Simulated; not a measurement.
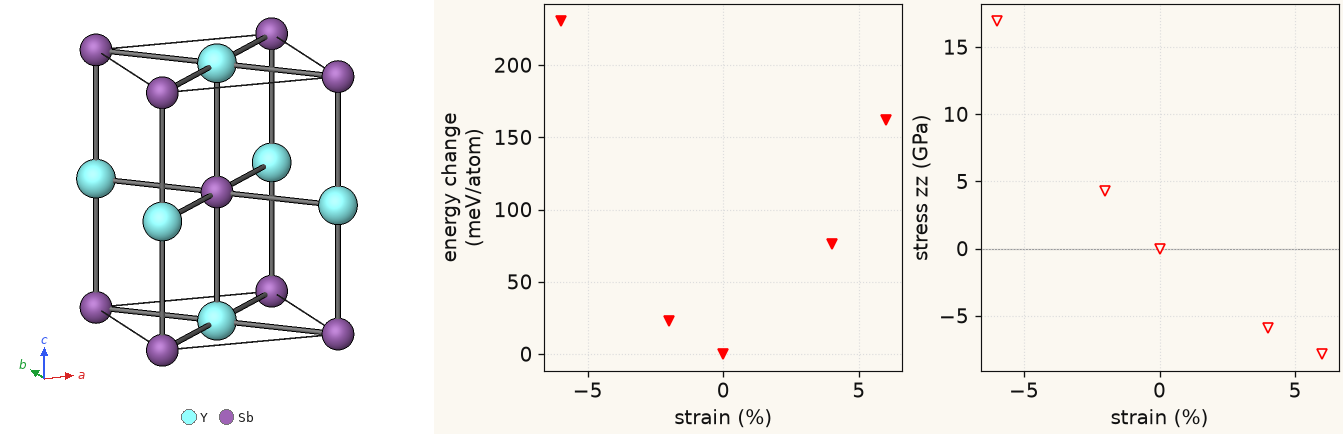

The plot gives the computed energy change and stress zz against strain for YSb, space group Fm-3m (No. 225). The cell is drawn beside the plot.

Starting cell:
```
CELL_PARAMETERS angstrom
3.10469 3.10469 0.00000
-3.10469 3.10469 0.00000
0.00000 0.00000 6.20939
ATOMIC_POSITIONS crystal
Y 0.50000 0.50000 0.00000
Y 0.00000 0.00000 0.50000
Sb 0.00000 0.00000 0.00000
Sb 0.50000 0.50000 0.50000
```

Computed with an electronic-structure code: energy, stress and cell of a relaxed crystal along a series of strains, atoms and what the cell freedom names relaxed within the symmetry; stress is positive in compression; plane waves with PAW datasets, Γ-centred k mesh; energies extrapolated to zero smearing. Level: r2SCAN, no spin polarisation.

wave cutoff 500 eV; k mesh 12×12×8; occupations Gaussian; smearing width 0.1 eV; strain kind isotropic; cell freedom cell held, all vectors scaled.

The points at strain −4 % and 2 % are left out of the plot. What values does the calculation give there?

| strain (%) | energy change (meV/atom) | stress zz (GPa) |
| --- | --- | --- |
| −4 | 96 | 9.88 |
| 2 | 20 | −3.37 |

Run times: 7 timed runs behind this (r2SCAN single point; inputs of 4 atoms) needed 61 to 86 s of wall time each (median 80 s), on one thread of Arm Neoverse V1 or Arm Neoverse V2. The hosts were shared with other jobs. The program was a development build.
